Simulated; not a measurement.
**Single-point calculation of Si₁₆C₁₆O (part 3 of 4)**

The same run, continued: Si₁₆C₁₆O (slab, 33 atoms in the cell); DFT PBE+D3(BJ), scalar-relativistic, plane waves, PAW, PAW set soft_1, spin-polarised; cutoff 420 eV, 6×6×1 k-mesh, Gaussian smearing of 0.05 eV, collinear spins. The structure derives from an entry of the Crystallography Open Database.

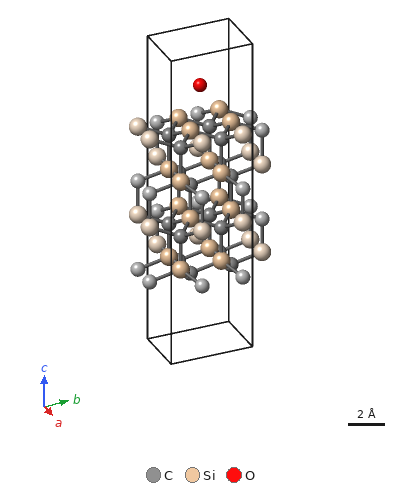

**Figure 1.** The input geometry (ball-and-stick view of the cell of the calculation, with the vacuum cut short, seen slightly off an axis; neighbours outside the cell are drawn fainter). An atom can appear more than once, as a periodic image.

## Output, continued
```
SCF iter  37: F=—  HF=-14751.613963 eV  |F-HF|=—  |Δ(HF+E_count)|=   8.38e-7  Δρ=3.52e-6 (↑2.32e-6 ↓3.52e-6)  dr2=5.09e-7  dr2_m=4.69e-8  M=-0.158 μB ∫|m|=5.136 μB  β_m=0.84  ethr=6.05e-10  p=-0.103 e·Å  D=-2.25e-2 V/Å  ΔV_dip=0.57 eV  dr2_dipole=2.56e-7  V_vac-E_F(+/−)=6.35/5.78 eV  ⟨swp⟩=3.5  Hψ=2527  notcnv=0  defer=370
SCF iter  38: F=-14751.613963 eV  HF=-14751.613963 eV  |F-HF|=6.38e-8  |Δ(HF+E_count)|=   1.67e-7  Δρ=7.60e-7 (↑5.90e-7 ↓7.60e-7)  dr2=5.72e-8  dr2_m=1.87e-9  M=-0.158 μB ∫|m|=5.136 μB  ethr=7.46e-11  p=-0.103 e·Å  D=-2.25e-2 V/Å  ΔV_dip=0.57 eV  dr2_dipole=2.84e-8  V_vac-E_F(+/−)=6.35/5.78 eV  ⟨swp⟩=35.1  Hψ=20723  notcnv=0
SCF 1 converged in 38 iterations: F = -14751.613963 eV  dr2 = 5.72e-8
  greatest PAW one-centre occupation: 0.883 electrons in one spin orbital (limit 2), on the O atom at site 32 (counted from 0), in its partial waves of l = 0
```

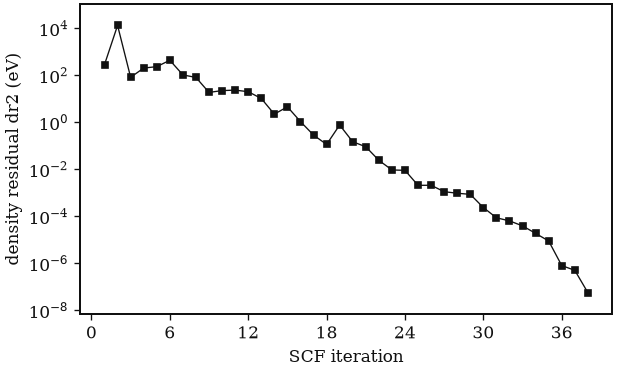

**Figure 2.** Convergence of the self-consistent field: density residual dr2 against the SCF iteration. The residual falls unevenly and jumps up by a factor of two or more 4 times on the way down.

```
WARN: The output density's exchange-correlation potential varies sharply where the density is thin. Do not read a vacuum level from v_tot or v_xc, or from such a field of the output density. On a cell that repeats whose density bears no net charge and no dipole along the vacuum's axis use v_es (v_loc + v_h of the components); under efield.dipole_correction with no amplitude use v_es + v_field, which holds any external_charges[].barrier, or the levels of the report's work_function block, which leave it out; under a non-zero efield.amplitude the vacuum is tilted and has no level; on a cell that repeats and bears such a dipole with no correction it is tilted too, and efield.dipole_correction with no amplitude gives each side of its ramp a level where efield: is served; in a cell that repeats whose density bears a net charge (total_charge, or a fill off its count) it is curved and has none; of a slab under crystal.periodic whose density bears no net charge use v_es, which has a level on each side, short of where the two are joined; of another it falls or rises all the way out and has none; of a slab beside external_charges read slab_vacuum_level instead, which it has where they leave it neutral. The grid or the basis barely resolves most such structure, and the values can differ between equally converged runs; as a rule a tighter scf.convergence.dr2_threshold does not remove it. Where the density itself ripples (under the LDA too) a higher basis.ecutwfc lessens it. The files hold the spikes' plane waves up to the density's cutoff. Files: v_tot_of_output_density and the like, and their columns of v_z.tsv (output.write_potential); v_xc_of_output_density and the like, and their columns of v_comp_z.tsv (output.write_potential_components). Measured: with its Gaussian average of σ = 0.25 Å subtracted twice, the exchange-correlation potential is over 0.1 eV at 966 of the grid points where the equally averaged density (valence and model cores) is under 1e-3 e/Å³, and 0.326 eV at the most among them, at an averaged density of 4.0e-8 e/Å³. The input density's (outcome.potential() and, of a run that writes arrays, v_tot and v_xc) is over 0.1 eV, so measured, at 214 points of its own thin density, 0.392 eV at the most. See output.write_potential in the manual, Limitations
SCF converged after 38 iterations
Magnetization: -0.1580 μB (66.9210 up, 67.0790 down)
Absolute magnetization: 5.1450 μB (∫|ρ↑−ρ↓|, with the PAW one-centre terms)
Spin contamination: 2.5314 ħ² per cell (⟨S²⟩ above its minimum at these occupations)
Per-site moments (μB) at R_I (Å): [(-0.37321085607536825, 0.7753562038660587), (0.37963170336421465, 0.7753562038660587), (-0.3732108560753684, 0.7753562038660589), (-0.37321085607536847, 0.7753562038660587), (-0.0014564593683126566, 0.7753562038660587), (-0.001456459368312603, 0.775356203866059), (-0.004171503279408958, 0.7753562038660587), (-0.0014564593683124966, 0.7753562038660589), (-0.01775552545896643, 0.7753562042132753), (-0.017755525458966404, 0.7753562042132754), (-0.05414116466558607, 0.7753562042132753), (-0.01775552545896639, 0.7753562042132754), (-0.0009143495730264121, 0.7753562042132753), (-0.004110576404344422, 0.7753562042132753), (-0.00091434957302643, 0.7753562042132754), (-0.0009143495730264415, 0.7753562042132753), (0.005265106243682331, 0.7706009377428743), (-0.012375654310251583, 0.7706009377428743), (0.0052651062436823515, 0.7706009377428744), (0.005265106243682302, 0.7706009377428743), (0.0051149093457032915, 0.7706009377428743), (0.005114909345703297, 0.7706009377428745), (0.00034459892850965767, 0.7706009377428743), (0.00511490934570331, 0.7706009377428744), (0.012563513433608437, 0.7681045335641691), (0.012563513433608463, 0.7681045335641693), (-0.006327639891448699, 0.7681045335641691), (0.012563513433608495, 0.7681045335641692), (0.004052132931061553, 0.7681045335641691), (0.13233425899693663, 0.7681045335641691), (0.004052132931061542, 0.7681045335641692), (0.00405213293106156, 0.7681045335641691), (0.6300858342831891, 1.165379615254256)]
Free energy (F): -14751.613963 eV
Harris-Foulkes:  -14751.613963 eV  (|F-HF|=6.38e-8)
Internal energy: -14751.604719 eV  (E = F + TS)
E sigma→0 (E₀):  -14751.609341 eV
Entropy (-TS):   -0.009244 eV (-0.280 meV/atom)
Fermi energy:    0.905066 eV
Dipole field:    D = -0.022636 V/Å  (p = -0.103265 e·Å, saw-weighted, corrected)
Work function:   Φ+ = 6.3545 eV   Φ− = 5.7822 eV
Levels:          The Fermi level and band energies are counted from a zero that moves with the ramp; work functions are not
--- Per-component energies (eV) ---
  E_band       = -819.943631
  E_kinetic    = 2265.451207
  E_local      = -71693.782840  (includes V_loc(G=0)·N_el)
  E_nonlocal   = 779.221184
  E_hartree    = 34914.184900
  E_xc         = -1746.609624
  E_vxc        = -1808.753370  (∫ρ·V_xc dr)
  E_paw        = -9944.243743  (= ΣΔE_a)
  E_vpaw       = -188.019917  (= ΣTr[D̂ρ^β])
  E_aug_tail   = 0.001542  (compensation charges beyond the density's cutoff)
  E_efield     = 0.001169  (sawtooth field / dipole correction)
  E_vefield    = -2.452487  (∫n·V_field dr)
  E_ewald      = 30682.176205
  E_disp       = -8.004718  (pairwise vdW)
  E_smearing   = -0.009244  (= −TS)
  E_closure    = 0.000000  (closes the sum)
  Σ components = -14751.613963   (vs F -14751.613963, Δ=0.00e0)
--- Forces (eV/Å), atoms counted from 1 ---
  atom   1  C      0.01826482     0.01054520     2.46757689
  atom   2  C     -0.00000000    -0.00000000     2.53872079
  atom   3  C     -0.01826482     0.01054520     2.46757689
  atom   4  C      0.00000000    -0.02109040     2.46757689
  atom   5  Si    -0.00000000     0.15028474    -2.95351544
  atom   6  Si     0.13015040    -0.07514237    -2.95351544
  atom   7  Si     0.00000000     0.00000000    -3.04645000
  atom   8  Si    -0.13015040    -0.07514237    -2.95351544
  atom   9  C      0.00000000    -0.03710090     1.05726991
  atom  10  C     -0.03213032     0.01855045     1.05726991
  atom  11  C      0.00000000    -0.00000000     1.07561182
  atom  12  C      0.03213032     0.01855045     1.05726991
  atom  13  Si    -0.01409913    -0.00814014    -0.58090595
  atom  14  Si    -0.00000000     0.00000000    -0.45318780
  atom  15  Si     0.01409913    -0.00814014    -0.58090595
  atom  16  Si    -0.00000000     0.01628028    -0.58090595
  atom  17  C     -0.05055186    -0.02918613    -0.10872830
  atom  18  C     -0.00000000    -0.00000000    -0.26912780
  atom  19  C      0.05055186    -0.02918613    -0.10872830
  atom  20  C     -0.00000000     0.05837227    -0.10872830
  atom  21  Si     0.00000000    -0.10124494     0.47055133
  atom  22  Si    -0.08768069     0.05062247     0.47055133
  atom  23  Si     0.00000000     0.00000000    -0.13083348
  atom  24  Si     0.08768069     0.05062247     0.47055133
  atom  25  C      0.00000000    -0.01533364    -0.56528018
  atom  26  C     -0.01327932     0.00766682    -0.56528018
  atom  27  C      0.00000000     0.00000000     0.91928048
  atom  28  C      0.01327932     0.00766682    -0.56528018
  atom  29  Si     1.63701179     0.94512920     0.88643680
  atom  30  Si    -0.00000000     0.00000000     0.71643458
  atom  31  Si    -1.63701179     0.94512920     0.88643680
  atom  32  Si     0.00000000    -1.89025840     0.88643680
  atom  33  O     -0.00000000     0.00000000    -3.37060120
  max |Σ_I F_I| component: 6.26e-5 eV/Å
--- Band table (eV; the first three rows and the last of 14) ---
  k-point 0 ↑: bands = ["-16.0701", "-15.5721", "-15.0216", "-13.9036", "-12.8706", "-12.7663", "-12.7663", "-12.1494", "-12.1346", "-12.0110", "-12.0110", "-11.5228", "-11.5228", "-11.5144", "-9.9229", "-9.5397", "-9.5397", "-9.1698", "-9.1698", "-9.0911", "-8.6118", "-8.5252", "-8.5252", "-8.2746", "-7.8424", "-7.8424", "-7.7930", "-6.4388", "-6.4388", "-6.4363", "-5.9068", "-5.1718", "-5.0613", "-5.0613", "-3.9645", "-3.9645", "-3.9264", "-3.6832", "-3.5035", "-3.5035", "-3.2211", "-3.2044", "-3.2044", "-3.1576", "-2.9015", "-2.9015", "-2.8505", "-2.4526", "-2.4526", "-2.4327", "-2.0470", "-2.0470", "-1.4943", "-1.4943", "-1.1370", "-1.1370", "-0.9434", "-0.9104", "-0.9104", "-0.8626", "-0.8626", "-0.7534", "-0.5829", "0.2078", "0.6633", "0.6633", "0.6877", "0.7513", "0.7513", "1.0250", "1.0250", "1.3810", "2.2862", "2.2862", "2.4405", "3.1092", "3.1092", "3.2532", "3.6708", "3.7160", "3.7160", "3.9820", "4.1055", "4.1055", "4.3741", "5.2864", "5.2864", "5.3105", "5.4653", "6.0601", "6.0601", "6.2106", "6.2970", "6.4022", "6.4567", "6.4567", "6.4992", "6.7572", "6.7572", "6.9818", "7.1342"]
  k-point 1 ↑: bands = ["-15.9539", "-15.5635", "-14.9102", "-13.7940", "-13.3480", "-12.9182", "-12.8614", "-12.4696", "-12.1438", "-12.0583", "-12.0223", "-11.6466", "-11.4872", "-11.4854", "-9.9627", "-9.6001", "-9.5032", "-8.9901", "-8.9562", "-8.7882", "-8.4359", "-8.3960", "-8.2355", "-8.1550", "-7.6673", "-7.6299", "-7.3215", "-6.2170", "-6.1926", "-5.8918", "-5.7872", "-5.3874", "-5.2099", "-5.1597", "-4.4675", "-4.4396", "-3.8612", "-3.8006", "-3.7360", "-3.6407", "-3.4523", "-3.3718", "-3.2309", "-3.1017", "-2.9981", "-2.9968", "-2.7042", "-2.6774", "-2.6631", "-2.6520", "-2.3646", "-2.2339", "-1.9997", "-1.6416", "-1.4862", "-1.3220", "-1.2534", "-1.1264", "-1.1153", "-1.0228", "-0.9061", "-0.7481", "-0.5021", "0.1851", "0.2686", "0.6138", "0.7547", "0.7642", "0.8520", "1.0724", "1.1349", "1.4550", "2.4645", "2.9404", "3.0278", "3.2504", "3.5425", "3.5707", "3.8451", "3.9412", "3.9887", "4.2638", "4.4378", "4.4638", "4.7164", "5.4015", "5.4283", "5.5490", "5.6166", "5.6769", "6.3203", "6.3588", "6.4064", "6.4415", "6.4832", "6.5066", "6.5965", "6.6779", "6.9229", "6.9623", "7.0761"]
  k-point 2 ↑: bands = ["-15.6532", "-15.5023", "-14.5771", "-14.2142", "-13.4762", "-13.2646", "-13.0408", "-13.0146", "-12.3026", "-12.1855", "-12.1570", "-11.6903", "-11.4562", "-11.4478", "-10.4416", "-9.6701", "-9.4481", "-8.5434", "-8.5172", "-8.0262", "-8.0112", "-7.8986", "-7.8292", "-7.2076", "-7.1994", "-7.1395", "-6.2301", "-5.9006", "-5.7760", "-5.7691", "-5.6430", "-5.5385", "-5.5066", "-5.0777", "-5.0569", "-4.6085", "-4.5701", "-4.5174", "-4.0585", "-3.9585", "-3.9314", "-3.9017", "-3.6742", "-3.5936", "-3.3013", "-3.2089", "-2.8629", "-2.7420", "-2.6961", "-2.6863", "-2.6643", "-2.6583", "-2.3636", "-2.1354", "-2.1251", "-2.0546", "-2.0023", "-1.3578", "-1.1120", "-1.0950", "-1.0641", "-0.8563", "-0.5180", "-0.3150", "0.2736", "0.3947", "0.8904", "0.9873", "1.0222", "1.2132", "1.3162", "1.5459", "2.8200", "3.4693", "3.5295", "3.5713", "4.1807", "4.2312", "4.2688", "4.4540", "4.6827", "4.7871", "4.8731", "5.0069", "5.3515", "5.3772", "5.7529", "5.8010", "6.0089", "6.0356", "6.3604", "6.3677", "6.5346", "6.8012", "6.8555", "6.9274", "7.0657", "7.0705", "7.2622", "7.3134", "7.3450"]
  k-point 6 ↓: bands = ["-14.7469", "-14.6930", "-14.5767", "-14.4719", "-13.8107", "-13.6213", "-13.6128", "-12.7469", "-12.6174", "-12.5629", "-11.7771", "-11.7497", "-11.2113", "-11.0691", "-11.0519", "-10.8391", "-9.4198", "-8.2238", "-8.0233", "-7.5063", "-7.3502", "-7.2834", "-7.2567", "-7.1238", "-6.4310", "-6.3380", "-6.2640", "-6.2252", "-6.1375", "-5.4766", "-5.4411", "-5.3778", "-5.3633", "-5.2282", "-5.1226", "-5.1192", "-4.4931", "-4.4925", "-4.4198", "-3.9048", "-3.8830", "-3.8323", "-3.7859", "-3.7763", "-3.6506", "-3.5657", "-3.5345", "-3.4646", "-3.3649", "-3.3142", "-3.2987", "-2.7794", "-2.7713", "-2.7112", "-2.4653", "-2.1352", "-2.0874", "-2.0306", "-1.2730", "-1.2638", "-1.2005", "-0.3520", "-0.3517", "-0.3240", "-0.1467", "-0.1411", "-0.1323", "1.1694", "1.4765", "1.6075", "1.6474", "1.9917", "2.6468", "4.5049", "4.5128", "4.5602", "4.6084", "4.9053", "4.9121", "4.9495", "5.1695", "5.3239", "5.3750", "5.4402", "5.9454", "5.9565", "6.0127", "6.2479", "6.4463", "6.4651", "6.6551", "6.6864", "6.7038", "6.7385", "6.9849", "7.0298", "7.0595", "7.0907", "7.4575", "7.4875", "7.5890"]
--- Löwdin populations: 33 sites ---
  site symbol       q [e]    m [muB]
     0      C      4.6660    -0.7477
     1      C      4.6506     0.7632
     2      C      4.6660    -0.7477
     3      C      4.6660    -0.7477
     4     Si      3.0184     0.0125
     5     Si      3.0184     0.0125
     6     Si      3.0229     0.0304
     7     Si      3.0184     0.0125
     8      C      4.9403    -0.0301
     9      C      4.9403    -0.0301
    10      C      4.9410    -0.0892
    11      C      4.9403    -0.0301
    12     Si      2.9802    -0.0005
    13     Si      2.9821    -0.0092
    14     Si      2.9802    -0.0005
    15     Si      2.9802    -0.0005
    16      C      4.9460     0.0073
    17      C      4.9509    -0.0161
    18      C      4.9460     0.0073
    19      C      4.9460     0.0073
    20     Si      2.9801     0.0218
    21     Si      2.9801     0.0218
    22     Si      2.9627     0.0030
    23     Si      2.9801     0.0218
    24      C      4.9101     0.0077
    25      C      4.9101     0.0077
    26      C      4.9130    -0.0049
    27      C      4.9101     0.0077
    28     Si      3.0235    -0.0168
    29     Si      3.1955     0.7470
    30     Si      3.0235    -0.0168
    31     Si      3.0235    -0.0168
    32      O      6.4966     0.6631
  spilling = 0.011127 (of n_electrons = 134.000000)
```

## File populations.tsv
```
# site	symbol	l	j	q_up	q_dn
# orbitals = lowdin
# n_electrons = 134.000000
# spilling = 0.011127
0	C	0_2S	-	0.583197	0.661495
0	C	1_2P	-	1.375970	2.045384
1	C	0_2S	-	0.663240	0.585389
1	C	1_2P	-	2.043688	1.358322
2	C	0_2S	-	0.583197	0.661495
2	C	1_2P	-	1.375970	2.045384
3	C	0_2S	-	0.583197	0.661495
3	C	1_2P	-	1.375970	2.045384
4	Si	0_3S	-	0.479997	0.476585
4	Si	1_3P	-	1.035454	1.026387
5	Si	0_3S	-	0.479997	0.476585
5	Si	1_3P	-	1.035454	1.026387
6	Si	0_3S	-	0.482607	0.473921
6	Si	1_3P	-	1.044054	1.022295
7	Si	0_3S	-	0.479997	0.476585
7	Si	1_3P	-	1.035454	1.026387
8	C	0_2S	-	0.578360	0.584191
8	C	1_2P	-	1.876756	1.900999
9	C	0_2S	-	0.578360	0.584191
9	C	1_2P	-	1.876756	1.900999
10	C	0_2S	-	0.576791	0.589017
10	C	1_2P	-	1.849119	1.926121
11	C	0_2S	-	0.578360	0.584191
11	C	1_2P	-	1.876756	1.900999
12	Si	0_3S	-	0.475351	0.477762
12	Si	1_3P	-	1.014458	1.012597
13	Si	0_3S	-	0.477971	0.475021
13	Si	1_3P	-	1.008442	1.020617
14	Si	0_3S	-	0.475351	0.477762
14	Si	1_3P	-	1.014458	1.012597
15	Si	0_3S	-	0.475351	0.477762
15	Si	1_3P	-	1.014458	1.012597
16	C	0_2S	-	0.578297	0.573475
16	C	1_2P	-	1.898326	1.895868
17	C	0_2S	-	0.575332	0.574546
17	C	1_2P	-	1.892054	1.908947
18	C	0_2S	-	0.578297	0.573475
18	C	1_2P	-	1.898326	1.895868
19	C	0_2S	-	0.578297	0.573475
19	C	1_2P	-	1.898326	1.895868
20	Si	0_3S	-	0.481967	0.476464
20	Si	1_3P	-	1.019002	1.002665
21	Si	0_3S	-	0.481967	0.476464
21	Si	1_3P	-	1.019002	1.002665
22	Si	0_3S	-	0.478900	0.479227
22	Si	1_3P	-	1.003948	1.000589
23	Si	0_3S	-	0.481967	0.476464
23	Si	1_3P	-	1.019002	1.002665
24	C	0_2S	-	0.578213	0.576499
24	C	1_2P	-	1.880696	1.874669
25	C	0_2S	-	0.578213	0.576499
25	C	1_2P	-	1.880696	1.874669
26	C	0_2S	-	0.582230	0.580906
26	C	1_2P	-	1.871821	1.878082
27	C	0_2S	-	0.578213	0.576499
27	C	1_2P	-	1.880696	1.874669
28	Si	0_3S	-	0.528665	0.523817
28	Si	1_3P	-	0.974649	0.996336
29	Si	0_3S	-	0.613723	0.464752
29	Si	1_3P	-	1.357513	0.759492
30	Si	0_3S	-	0.528665	0.523817
30	Si	1_3P	-	0.974649	0.996336
31	Si	0_3S	-	0.528665	0.523817
31	Si	1_3P	-	0.974649	0.996336
32	O	0_2S	-	0.985053	0.984098
32	O	1_2P	-	2.594786	1.932653
```

Time and hardware: the PBE+D3(BJ) single point behind this (33 atoms in its input) needed 67 s of wall time on 4 threads of Intel Xeon 6975P-C (Granite Rapids), with a peak memory of 2.4 GiB. Command: `dft run input.yaml --threads 4 --pin off --max-ram 12288MiB --backend cpu --events-out ev --progress --plain --runs-dir out`. The host was shared, so the time is rough. The program was a development build.
